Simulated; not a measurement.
System: WSe$_{2}$.

Input file:

```
crystal:
  lattice:
    - [-3.2711504052, 0.0, 0.0]
    - [-1.6355752026, -2.8328993505, 0.0]
    - [-2.862093047, -1.6524301911, 13.2206689562]
  atoms:
    - { symbol: W, position: [-0.1041416667, -0.1041416667, 0.75] }
    - { symbol: W, position: [0.5208416667, 0.5208416667, 0.25] }
    - { symbol: Se, position: [0.2613621739, 0.2613621739, 0.1233861811] }
    - { symbol: Se, position: [0.3030455072, 0.3030455072, 0.6233861811] }
    - { symbol: Se, position: [0.1136544928, 0.1136544928, 0.3766138189] }
    - { symbol: Se, position: [0.1553378261, 0.1553378261, 0.8766138189] }
basis:
  ecutwfc: 420
kpoints:
  mp_grid: { grid: [9, 9, 2] }
hamiltonian:
  xc: pbesol
scf:
  occupations: { method: gaussian, width: 0.05 }
output:
  forces: true
  stress: true
  eigenvalues: true
  write_density: true
  write_potential: true
  elf: true
  volumetric_format: npy
```

Run with:

```sh
dft run input.yaml --threads 2 --pin off --max-ram 5120MiB --backend cpu --events-out ev --progress --plain --runs-dir out
```

Below, planes, directions and counts refer to the conventional cell (a = 5.67 Å, b = 3.27 Å, c = 13.43 Å, α = 90.00°, β = 100.13°, γ = 90.00°).

Space group C2/m.

All numbers below come from an electronic-structure code, DFT PBEsol, scalar-relativistic, plane waves, PAW.

Question: What will maps of the valence pseudo-density and electron localisation function show?

Answer: W–Se (2.52 Å): the density is about 0.56 e/Å³ at the midpoint; the ELF is about 0.55 at the midpoint.

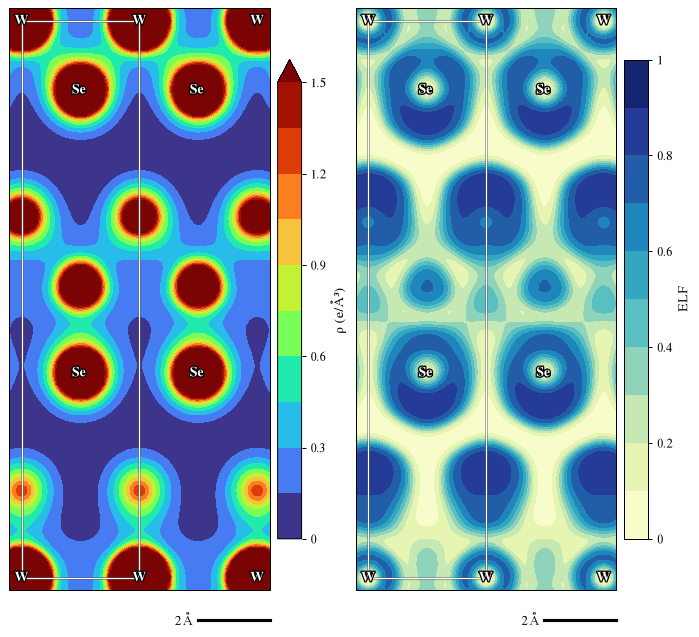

Computed valence pseudo-density and electron localisation function on the (101) plane of the conventional cell, in this order. Atoms just off the plane (W, 0.6 Å away and Se, 0.5 Å away) can leave unmarked features too.

Cost: the PBEsol single point behind this (6 atoms in its input) took 13 s on 2 threads of AMD EPYC 7R43 (Zen 3), with a peak memory of 0.62 GiB. The host was shared, so the time is rough. The program was a development build.
